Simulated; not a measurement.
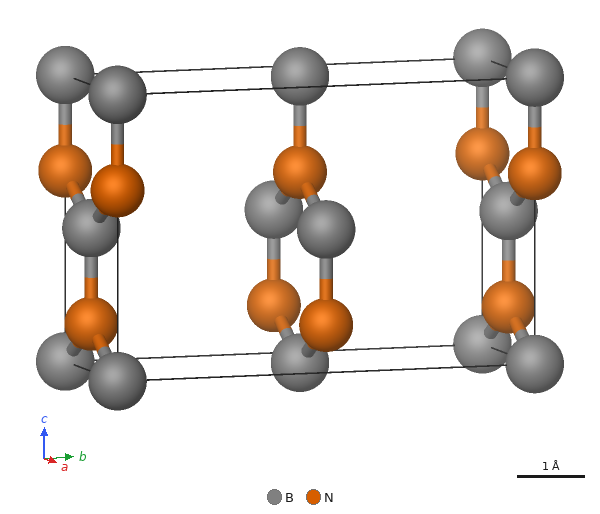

Reference structure: crystalline BN (built on the database structure type). The picture is a ball-and-stick view of the conventional cell (4 times the calculation's cell), seen slightly off an axis. Lengths and directions refer to the drawn axes.

Method: DFT, r2SCAN, plane waves, PAW. Set-up: plane-wave cutoff 500 eV; k-point mesh 12 × 12 × 12; occupations fixed; no spin polarisation.

Change: The cell is strained by −2.0 % along b and none across it (volume −2.0 %), the atoms keeping their fractional coordinates. No relaxation follows.

Q: Predict the response.

A: Energy change: +2.3 meV per atom. The pressure goes from 0.7 to 0.9 GPa. The principal stresses (compression positive) are 2.5 GPa along b, 0.3 GPa along a, 0.1 GPa along c. The forces stay under 0.01 eV/Å. The band gap goes from 3.94 to 3.81 eV. The space group stays Fmm2 (No. 42).

Drawn alike, the variant:

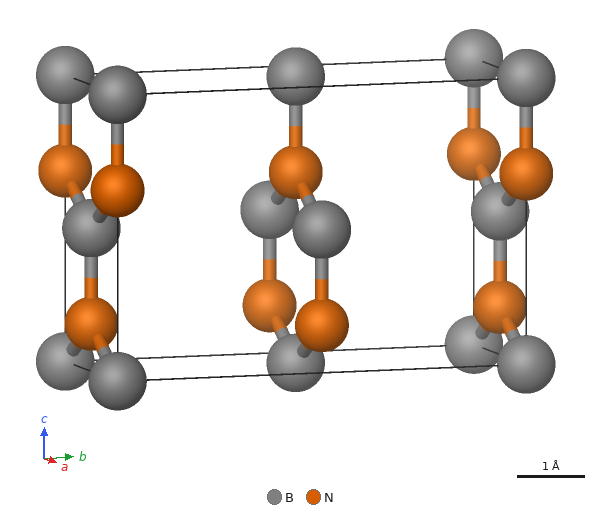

Of two timed runs behind this (r2SCAN single point; inputs of 2 atoms), the shorter took 4.1 s of wall time and the longer 4.8 s, on 4 threads of Arm Neoverse V1. The hosts were shared, so the times are rough. The program was a development build.
